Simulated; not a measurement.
System: Cu3Sn, space group Fm-3m (No. 225), 4 atoms in the primitive cell. The cell is scaled at fixed shape and fractional positions; at the middle volume, cubic a = 6.166 Å. Method: r2SCAN, all-electron LAPW, no spin polarisation, no spin-orbit coupling, 8×8×8 k mesh, Fermi-Dirac smearing of 0.05 eV.

It is a metal. At 14.65 Å³/atom some levels near the Fermi level are L double above at +1.22 eV, K single above at +0.95 eV and X single above at +0.47 eV (named by k point, degeneracy and side).

How does each level move against the Fermi level from 13.77 Å³/atom to 15.53 Å³/atom?

Answer. L double above goes from +1.30 to +1.16 eV, K single above goes from +1.09 to +0.83 eV and X single above goes from +0.63 to +0.34 eV.

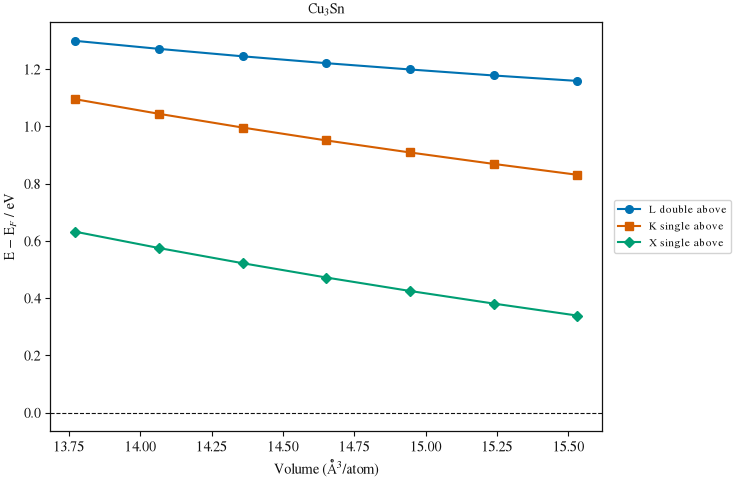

Levels at named k points against volume, from the Fermi level of each run. Each is named by its point, its degeneracy (spin aside) and its side of the Fermi level at the middle volume, where it is the nearest level on that side.

| volume | L double above (eV) | K single above (eV) | X single above (eV) |
| --- | --- | --- | --- |
| 13.77 Å³/atom | 1.30 | 1.09 | 0.63 |
| 14.07 Å³/atom | 1.27 | 1.04 | 0.57 |
| 14.36 Å³/atom | 1.25 | 1.00 | 0.52 |
| 14.65 Å³/atom | 1.22 | 0.95 | 0.47 |
| 14.95 Å³/atom | 1.20 | 0.91 | 0.42 |
| 15.24 Å³/atom | 1.18 | 0.87 | 0.38 |
| 15.53 Å³/atom | 1.16 | 0.83 | 0.34 |

Spin-orbit coupling is left out, which matters for Sn. The cell comes from a database of computed structures, and whether it is the stable form of this composition wasn't checked. The Fermi level is that of this mesh and smearing. The pressure runs from 3 to −9 GPa along the series.

Wall time of the runs with 4 atoms in the input: r2SCAN single point (6 runs), 8.9 to 10 s each on 2 threads of Intel Xeon 6975P-C (Granite Rapids); r2SCAN band structure, 26 s on 2 threads of Arm Neoverse V1. Launch command: `dft run input.yaml --threads 2 --pin off --max-ram 8192MiB --backend cpu --events-out ev --progress --plain --runs-dir out`. The times give a sense of scale, and aren't a controlled comparison. The hosts were shared, so the times are rough. The program was a development build.
